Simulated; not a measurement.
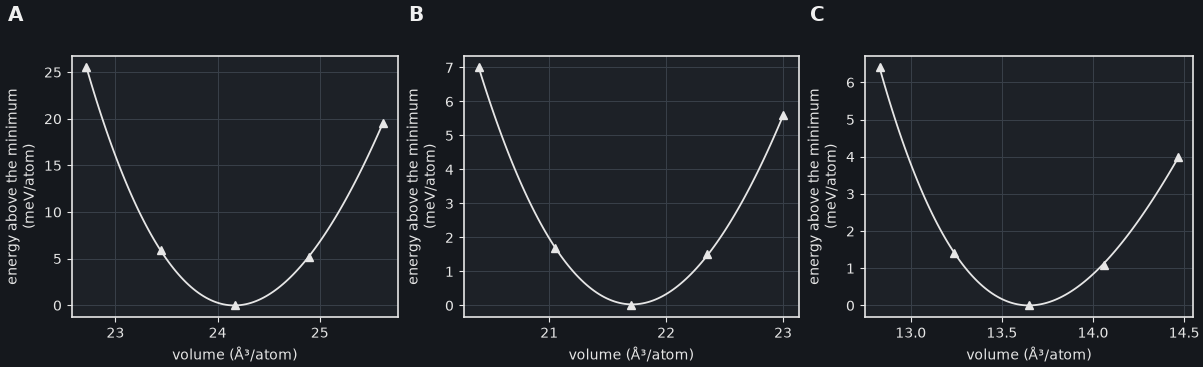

Each panel shows the energy above the minimum against volume for one of these solids: AgClO₄, I-42m (No. 121); Hg₄Pt, Im-3m (No. 229); SiS₂, I-42d (No. 122).

Calculation: third-order Birch-Murnaghan fit to density functional energies at scaled volumes of the given relaxed cell, shape and atoms relaxed at each volume (as far as symmetry leaves them free); energies count from the fitted minimum; plane waves with PAW datasets, Γ-centred k mesh. Level: PBEsol, no spin polarisation.

Q: Which panel belongs to which solid?

A: A is Hg₄Pt (energy above the minimum from 0.0 meV/atom to 25.5 meV/atom, V0 24.16 Å³/atom, B0 81.9 GPa); B is SiS₂ (energy above the minimum from 0.0 meV/atom to 7.0 meV/atom, V0 21.71 Å³/atom, B0 25.5 GPa); C is AgClO₄ (energy above the minimum from 0.0 meV/atom to 6.4 meV/atom, V0 13.65 Å³/atom, B0 32.8 GPa).

For AgClO₄, limits of the calculation: pressure derivative unusual.

Time and hardware: 15 of the runs behind this (inputs of 5 to 6 atoms) took 8.1 to 88 s of wall time each (median 22 s), on 1 to 4 threads of various Arm Neoverse and Intel Xeon processors. The hosts were shared, and the program was a development build.
